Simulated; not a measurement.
System: ThP.

Space group Fm-3m; the calculation finds a residual pressure of about 3 GPa at this fixed cell.

The calculation's input:

```
crystal:
  lattice:
    - [0.0, 2.912, 2.912]
    - [2.912, 0.0, 2.912]
    - [2.912, 2.912, 0.0]
  atoms:
    - { symbol: Th, position: [0.5, 0.5, 0.5] }
    - { symbol: P, position: [0.0, 0.0, 0.0] }
basis:
  ecutwfc: 500
  fft_grid_basis: typed
kpoints:
  mp_grid: { grid: [10, 10, 10] }
hamiltonian:
  xc: r2scan
scf:
  occupations: { method: gaussian, width: 0.05 }
output:
  forces: true
  stress: true
  eigenvalues: true
  bader: true
  write_density: true
  volumetric_format: npy
  elf: true
```

Run with:

```sh
dft run input.yaml --threads 2 --pin off --max-ram 5120MiB --backend cpu --events-out ev --progress --plain --runs-dir out
```

The picture shows the conventional cell (a = 5.82 Å, b = 5.82 Å, c = 5.82 Å, α = 90.00°, β = 90.00°, γ = 90.00°).

These are results of an electronic-structure code, DFT r2SCAN, scalar-relativistic, plane waves, PAW, not measurements.

What will a map of ρ − Σ ρ(atoms) show?

P–Th (2.91 Å): Δρ is +0.03 e/Å³ at the midpoint.
Over the whole cell, outside the masked cores, the largest gain, 0.06 e/Å³, lies 1.1 Å from a phosphorus nucleus, and the largest loss, 0.04 e/Å³, lies 1.4 Å from a thorium nucleus.
The rearranged charge, half the integral of |Δρ|, is about 0.27 e an atom.
Bader charges: Th +1.89 and P −1.89 e.

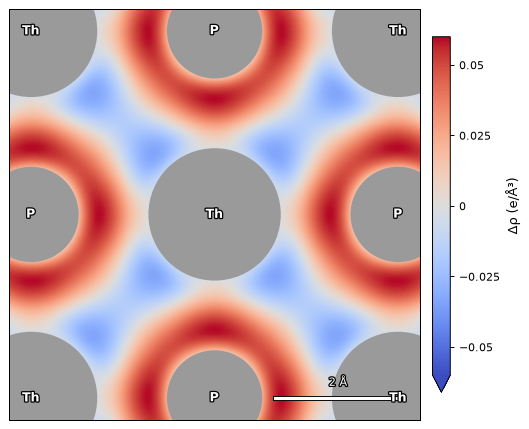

Computed deformation density: a map on the (001) plane of the conventional cell, with grey discs over the atomic cores.

Cores are masked to 1.0 Å (Th) and 0.8 Å (P).

The plotted fields are those of the smooth pseudo-waves, so they aren't physical inside the PAW spheres.

The run took 6.5 s on 2 threads of Intel(R) Xeon(R) Platinum 8488C (Sapphire Rapids), on a shared host, peak memory 0.57 GiB.
